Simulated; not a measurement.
ZnSe: several calculations on one system

Part 1: Relaxation

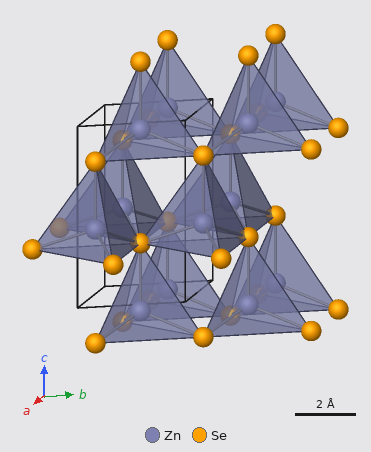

Starting structure of crystalline ZnSe (set up in P6_3mc). A polyhedral model of the cell of the calculation, repeated 2 × 2 × 1 with one cell outlined, seen slightly off an axis.

Case: relaxed at 15 GPa.

All numbers below come from an electronic-structure code, DFT r2SCAN, scalar-relativistic, plane waves, PAW.

Input
```yaml
crystal:
  lattice:
    - [3.7767519444, 0.0, 0.0]
    - [-1.8883759722, 3.2707631276, 0.0]
    - [0.0, 0.0, 6.2298258226]
  atoms:
    - { symbol: Zn, position: [0.3333333333, 0.6666666667, 0.0011329946] }
    - { symbol: Zn, position: [0.6666666667, 0.3333333333, 0.5011329946] }
    - { symbol: Se, position: [0.3333333333, 0.6666666667, 0.3738670054] }
    - { symbol: Se, position: [0.6666666667, 0.3333333333, 0.8738670054] }
basis:
  ecutwfc: 500
kpoints:
  mp_grid: { grid: [12, 12, 6] }
hamiltonian:
  xc: r2scan
scf:
  occupations: { method: gaussian, width: 0.02 }
output:
  forces: true
  stress: true
  eigenvalues: true
  write_density: true
  write_potential: true
  elf: true
  volumetric_format: npy
relax:
  adjacent_minimum: "off"
  f_tol: 0.008
  max_steps: 50
  cell: { stress_tol: 0.08, p_target: 15.0 }
```

Run as
```bash
dft run input.yaml --threads 1 --pin off --max-ram 2560MiB --backend cpu --events-out ev --progress --plain --runs-dir out
```

Q: What does the optimiser find from here?

A: The largest moves relative to the cell, 0.005 Å, are those of Zn1, Zn2, Se3 and Se4. Se3 goes along −c. Largest moves by element: Se 0.005 Å, Zn 0.005 Å. Cell: a = b 3.777 → 3.779 Å (+0.1 %), c 6.230 → 6.260 Å (+0.5 %). Volume +0.6 %. Among the contacts that change: Zn1–Se4 2.320 → 2.326 Å. The space group stays P6_3mc (No. 186). Over 3 accepted moves (4 points after the start) the energy falls by 11.3 meV per atom. With the target pressure of 15 GPa, the enthalpy E + pV changes by −0.4 meV per atom. The largest force component goes from 0.03 to 0.0011 eV/Å. Pressure: 15.79 GPa at the start and 15.00 GPa at the end. At 1 point the geometry stayed and the basis and grid were re-selected for the new cell (energy shift of less than 0.05 meV per atom at most each time). The run took 85 s on 1 thread of Intel(R) Xeon(R) 6975P-C (Granite Rapids), on a shared host, peak memory 0.66 GiB.

Part 2: Relaxation

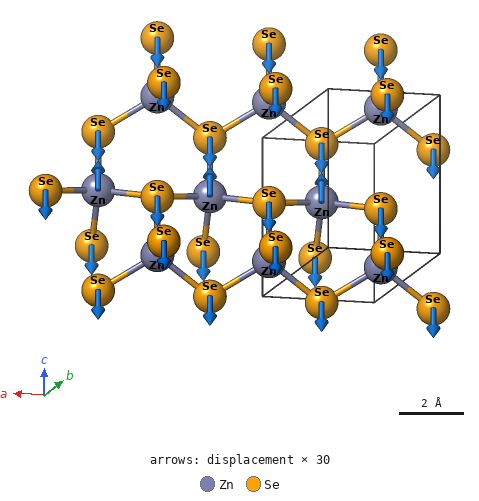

This is a relaxation of solid ZnSe (set up in P6_3mc). The starting structure is drawn; blue arrows show the displacements (the part carried along by the change of the cell is left out), 30 times their true length.

The picture is a ball-and-stick view of the cell of the calculation, repeated 3 × 1 × 1 with one cell outlined, seen from a free direction.

Case: relaxed at 60 GPa.

All numbers below come from DFT r2SCAN, scalar-relativistic, plane waves, PAW. Set-up: plane-wave cutoff 500 eV; k-point mesh 12 × 12 × 6; occupations gaussian; smearing width 0.02 eV; target pressure 60 GPa; no spin polarisation; cell and atoms relaxed; force threshold 0.008 eV/Å; at most 50 steps.

### What happened in the run?

The largest moves relative to the cell, 0.037 Å, are those of Zn and Se atoms. Largest moves by element: Zn 0.037 Å, Se 0.037 Å. Cell: a = b 3.547 → 3.434 Å (−3.2 %), c 5.943 → 6.012 Å (+1.2 %). Volume −5.2 %. Among the contacts that change: Se–Zn 2.186 → 2.137 Å, Se–Zn 2.193 → 2.165 Å. Among the angles between lasting bonds that change: Se–Zn–Se 107.9° → 105.0°, Zn–Se–Zn 107.9° → 105.0°, Se–Zn–Se 111.0° → 113.7°. The space group stays P6_3mc (No. 186). Over 5 accepted moves (6 points after the start) the energy rises by 1.104 eV per cell of the calculation. With the target pressure of 60 GPa, the enthalpy E + pV changes by −0.149 eV per cell of the calculation. The largest force component goes from 0.057 to 0.00044 eV/Å. Pressure: 46.87 GPa at the start and 59.99 GPa at the end. The SCF was repeated once at an unchanged geometry on a basis and grid sized afresh for the cell, which shifted the energy by 0.6 meV per cell of the calculation at most.

Part 3: A change

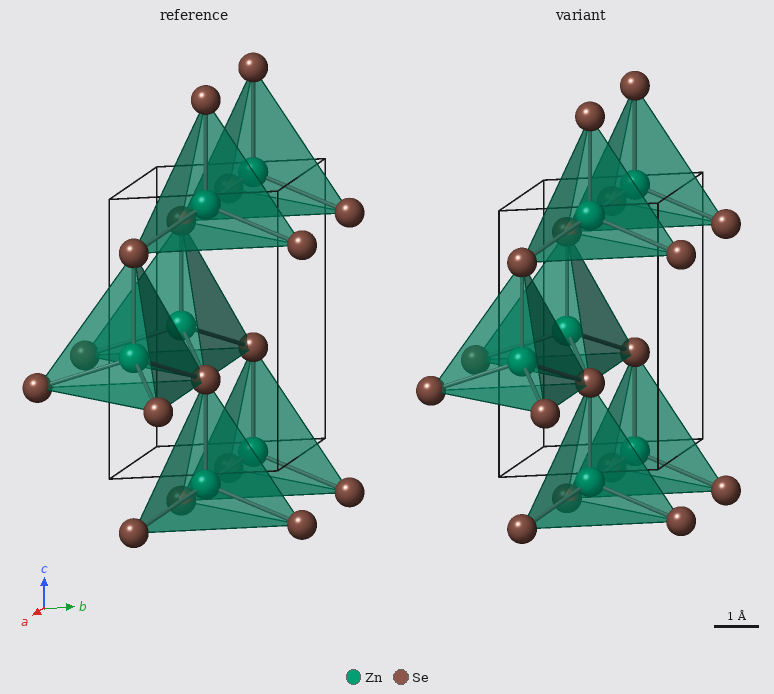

Left: crystalline ZnSe (set up in P6_3mc). Right: the same structure after one change, at the same scale. The picture is a polyhedral view of the cell of the calculation, repeated 2 × 1 × 1 with one cell outlined, seen slightly off an axis.

Computed with DFT r2SCAN, scalar-relativistic, plane waves, PAW. (plane-wave cutoff 500 eV; occupations gaussian; smearing width 0.02 eV; no spin polarisation) The k-mesh is chosen for each cell (12×12×4, 12×12×6).

The crystal is put under a hydrostatic pressure of 15 GPa. Cell and atoms are relaxed at that pressure.

Q: What does the change do?

A: The volume changes by −14.9 %, with a = b 3.999 → 3.779 Å (−5.5 %), c 6.571 → 6.260 Å (−4.7 %). The largest moves relative to the cell, 0.009 Å, are those of Zn and Se atoms. Largest moves by element: Se 0.009 Å, Zn 0.009 Å. Some distances before and after: Se–Zn 2.454 → 2.324 Å. The space group stays P6_3mc (No. 186). It costs 138 meV per atom. (The two runs use different k-meshes.) The pressure goes from 0.0 to 15.0 GPa.
